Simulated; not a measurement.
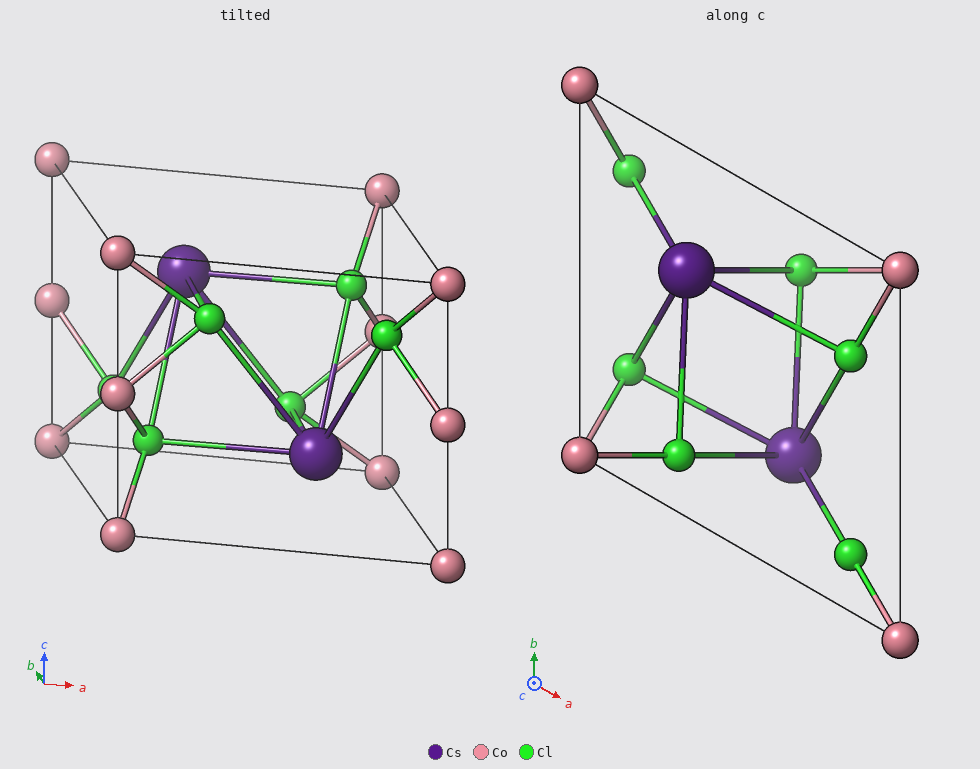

Shown here is a ball-and-stick view of the crystal, taken slightly off an axis and along the c axis. Lines trace the edges of the conventional unit cell. Cell: a = 7.151 Å, b = 7.151 Å, c = 5.989 Å, α = 90.00°, β = 90.00°, γ = 120.00°.

Notes on the structure:

- The formula is CsCoCl₃.
- Symmetry: P6_3/mmc (No. 194), primitive hexagonal lattice.
- Content of the cell: 2 Cs, 2 Co, 6 Cl (Z = 2).
- Around each Cs lie twelve Cl in an anticuboctahedral arrangement at about 3.6 to 3.7 Å. Each Co is bonded to six Cl in an octahedral arrangement at about 2.4 Å. Each Cl atom is coordinated by four Cs and two Co in a distorted octahedral arrangement (about 3.6 to 3.7 Å to Cs, 2.4 Å to Co).
- With all bonds counted the structure is a three-dimensional framework. Leaving out the bonds to Cs, what remains is CoCl3 chains along [001].

The structure is a structure as deposited in the Crystallography Open Database, scaled to 97.9 % of the listed volume; no relaxation was done. It was run through an electronic-structure code as a DFT input.

At this level of theory the cell isn't at rest (force components up to 0.7 eV/Å), so its distances can differ from those at equilibrium, the more so the softer the solid.

Time and hardware: the run behind this (10 atoms in its input) took 77 s (wall time) on one thread (processor not recorded). The program was a development build.
